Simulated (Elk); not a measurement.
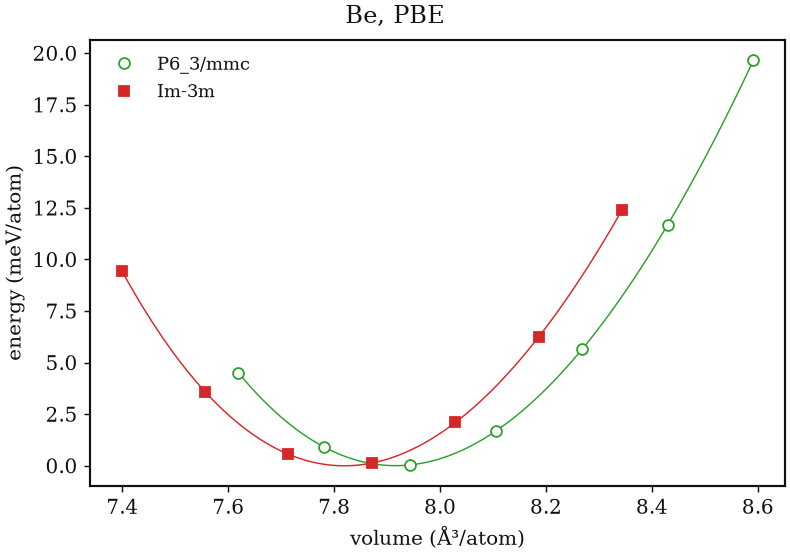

The picture above shows the energy against volume, with one curve for each structure, for Be. Each energy curve has its own zero, so the curves don't rank the structures.

Computed with Elk 11.2.3 (patched build): all-electron LAPW DFT, no spin polarisation; energies at scaled volumes of the given cell, shape and fractions fixed, counted from the fit's minimum, third-order Birch-Murnaghan fit. Level: PBE.

occupations Fermi–Dirac; smearing width 0.05 eV.

Settings that differ: P6_3/mmc: k mesh 13×13×8, potentials APW+lo converged; Im-3m: k mesh 15×15×15, potentials APW+lo-with-extra-local-orbitals.

The numbers behind the figure:

P6_3/mmc:
```tsv
volume (Å³/atom)	energy (meV/atom)
7.6192	4.50
7.7813	0.90
7.9434	0.04
8.1055	1.68
8.2676	5.64
8.4297	11.69
8.5918	19.68
```

Im-3m:
```tsv
volume (Å³/atom)	energy (meV/atom)
7.3989	9.46
7.5563	3.59
7.7137	0.56
7.8712	0.13
8.0286	2.10
8.1860	6.24
8.3434	12.39
```

Keep in mind: basis light for moduli (Im-3m); shape and atomic fractions are frozen while scaling, which makes layered, chain and framework solids too stiff.

Time and hardware: of two timed runs behind this (PBE single point), the shorter needed 43 s of wall time and the longer 3.8 min, on 4 threads of Arm Neoverse V1. Launch command: `OMP_NUM_THREADS=4 elk`. The hosts were shared with other jobs, which can slow a run.
